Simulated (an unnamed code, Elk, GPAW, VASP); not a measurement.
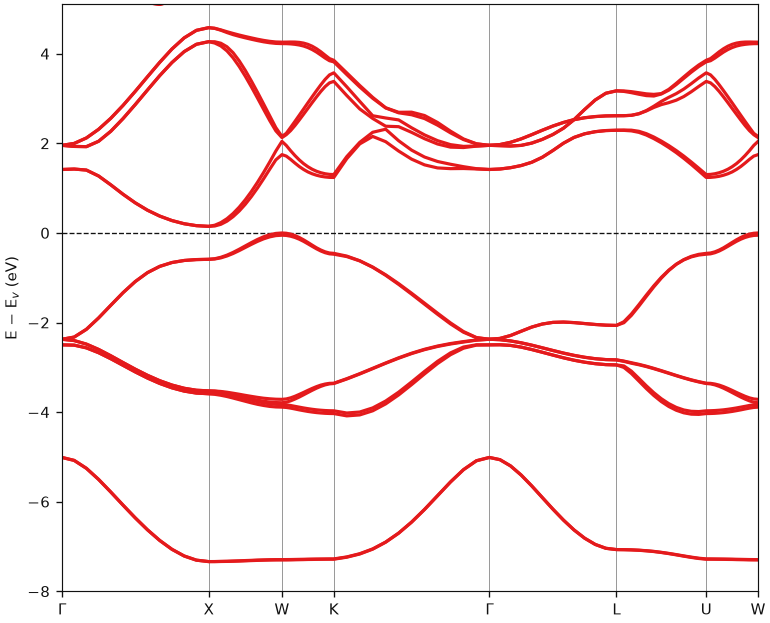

Band structure. Energies are counted from the top of the valence band. The path runs straight from each named point to the next.

**Which system does the plot belong to?**
A. bcc Zr, space group Im-3m, 1 atom in the primitive cell (cubic a = 3.620 Å); TB-mBJ+SOC
B. zincblende SnS, space group F-43m (No. 216), 2 atoms in the primitive cell (cubic a = 6.530 Å); PBE+SOC
C. TiTeSe, space group P3m1, 3 atoms in the cell (a = 3.685 Å, c = 6.635 Å (hexagonal axes)); PBEsol+SOC
D. CdI2-type CrF₂, space group P-3m1, 3 atoms in the cell (a = 3.036 Å, c = 4.898 Å (hexagonal axes)); BLYP

B. The material is gapped. The gap along this path is 0.15 eV and indirect, from the valence-band top at W to the conduction-band bottom at X; the smallest direct gap is 0.73 eV, between X and W. The top valence band spans 2.4 eV and the lowest conduction band 2.1 eV. The direct gaps are 0.74 eV at X, 4.36 eV at L and 3.79 eV at Γ. A face-centred cubic lattice: the path Γ–X–W–K–Γ–L–U–W runs through the special points of its Brillouin zone.

Level of theory: PBE, all-electron LAPW, relativistic spinors, spin-orbit coupling, no magnetisation, 5×5×5 k mesh, Fermi-Dirac smearing of 0.05 eV; code unnamed.

LDA, GGA and most meta-GGA functionals understate gaps. The usual form of SnS is layered orthorhombic.

Time and hardware:

- unnamed code: 35 s of wall time on 1 thread of an Intel Xeon Platinum 8488C (Sapphire Rapids), started by `dft run input.yaml --threads 1 --pin off --max-ram 3072MiB --backend cpu --events-out ev --progress --plain --runs-dir out`.

The time is that of one run on a host shared with other jobs, which can slow it. A run may also have computed things that aren't shown. The unnamed code was a development build.
